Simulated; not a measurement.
Structure data:

```
W Se
1.0
     3.27025    0.00000    0.00000
    -1.63513    2.83212    0.00000
     0.00000    0.00000   31.66122
W Se
2 2
Direct
  0.00000 0.00000 0.23755
  0.00000 0.00000 0.76245
  0.33333 0.66667 0.28899
  0.33333 0.66667 0.71101
```

What would you see if this were drawn?

Answer. The structure is one of WSe. The cell comprises 2 formula units: 2 W, 2 Se. Each W atom is coordinated by three Se in a trigonal pyramidal arrangement at 2.49 Å. The coordination shell of Se holds three W in a trigonal pyramidal arrangement at 2.49 Å. Some metal-metal contacts may not be counted. The contacts within bonding distance build WSe layers parallel to (001).

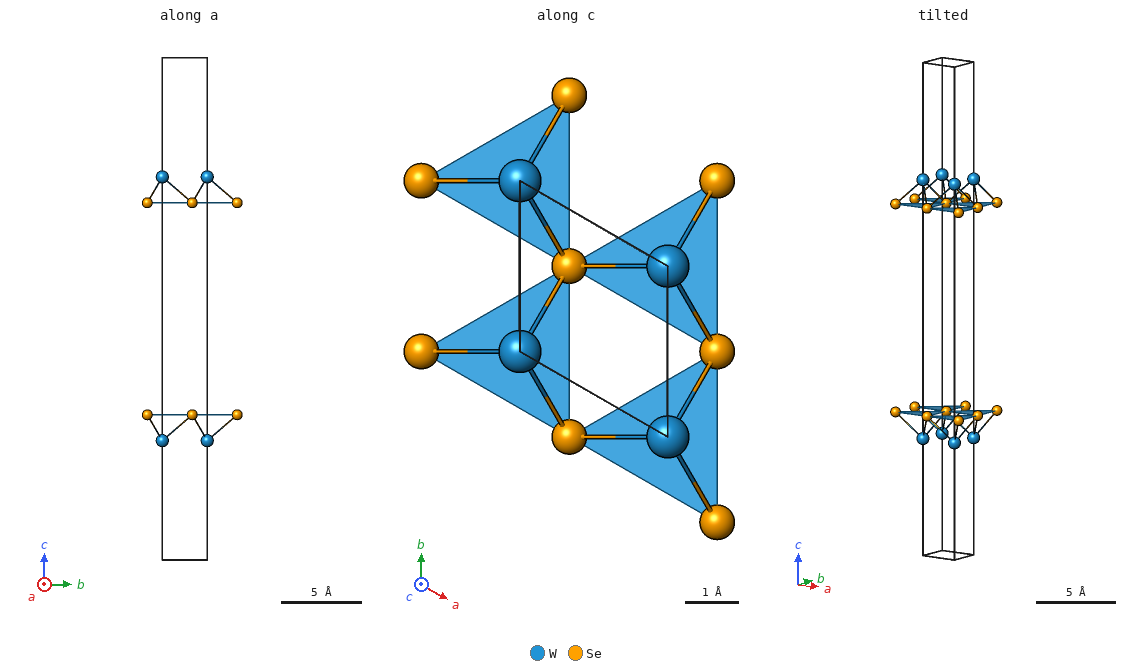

An orthographic polyhedral view of the structure, along the a axis, along the c axis and slightly off an axis. The simulation cell is outlined; an atom on or near a face, edge or corner is repeated at each equivalent position. A few atoms beyond the faces are included. Colours: tungsten blue, selenium orange.

Source of the structure: a structure based on an entry of the Materials Project, from which, or from its relaxed cell, a slab was cut. The atoms were relaxed in a fixed cell with DFT PBEsol, scalar-relativistic, plane waves, PAW.

Timing: the PBEsol relaxation behind this (4 atoms in its input) took 46 s (wall time) on one thread of Intel Xeon Platinum 8259CL (Skylake/Cascade Lake), with a peak memory of 0.57 GiB. Launch command: `dft run input.yaml --threads 1 --pin off --max-ram 2560MiB --backend cpu --events-out ev --progress --plain --runs-dir out`. The host was shared, so the time is rough. The program was a development build.
